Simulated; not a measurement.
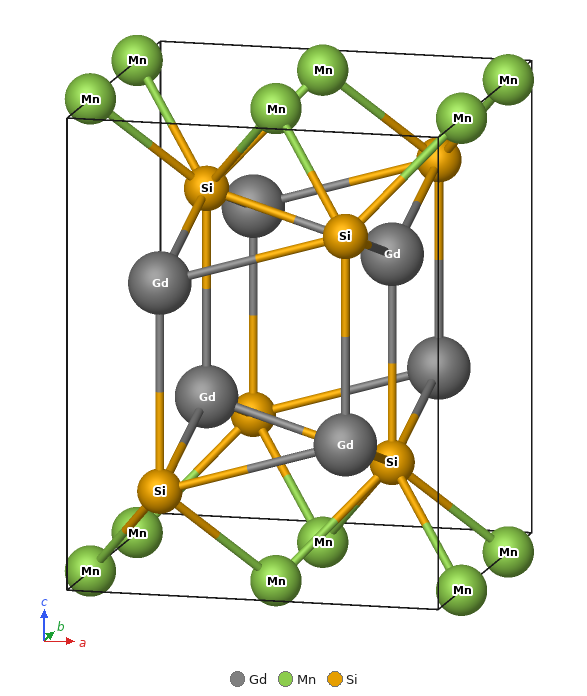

This ball-and-stick model is shown slightly off an axis. The cell (the run's own, in a reduced setting) is outlined; an atom on or near a face, edge or corner is repeated at each equivalent position.

```xyz
12
Lattice="-4.0339 -4.0339 0.0000 -4.0339 4.0339 0.0000 0.0000 0.0000 -7.1919" Properties=species:S:1:pos:R:3 pbc="T T T"
Gd   -7.0593    1.0085   -2.4381
Gd   -3.0254    1.0085   -2.4381
Gd   -5.0424   -1.0085   -4.7539
Gd   -5.0424    3.0254   -4.7539
Mn   -5.0424   -3.0254    0.0000
Mn   -5.0424    1.0085    0.0000
Mn   -7.0593   -1.0085    0.0000
Mn   -3.0254   -1.0085    0.0000
Si   -7.0593    1.0085   -5.6097
Si   -3.0254    1.0085   -5.6097
Si   -5.0424   -1.0085   -1.5822
Si   -5.0424    3.0254   -1.5822
```

The numbers come from DFT, PAW plane waves, PBE, using plane-wave cutoff 420 eV, k-points about 0.28 Å⁻¹ apart, Fermi-Dirac smearing of 0.1 eV, collinear spins.

Describe the magnetic solution.

In the lowest state found: ferrimagnetic (within this cell). Site moments: 4 Gd +7.1 μB, 2 Mn +3.0 μB and 2 Mn −2.9 μB. The net spin moment of the whole cell is 30.3 μB, including what lies between the atoms and on sites without an arrow.

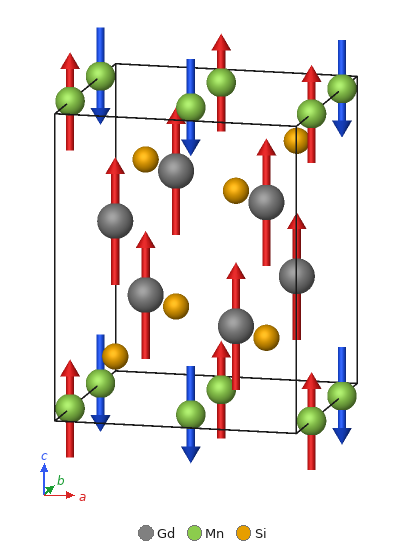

Arrows are the site magnetic moments above 0.25 μB (those induced on non-metal atoms are left out); longer means larger, and red and blue are up and down (without spin-orbit coupling the axis itself is arbitrary).

The structure is a structure as deposited in the Crystallography Open Database, scaled to 101.3 % of the listed volume; no relaxation was done. A calculation with the program used it as input.

Timing: the run behind this (12 atoms in its input) took 3.5 min of wall time on 2 threads (processor not recorded). The program was a development build.
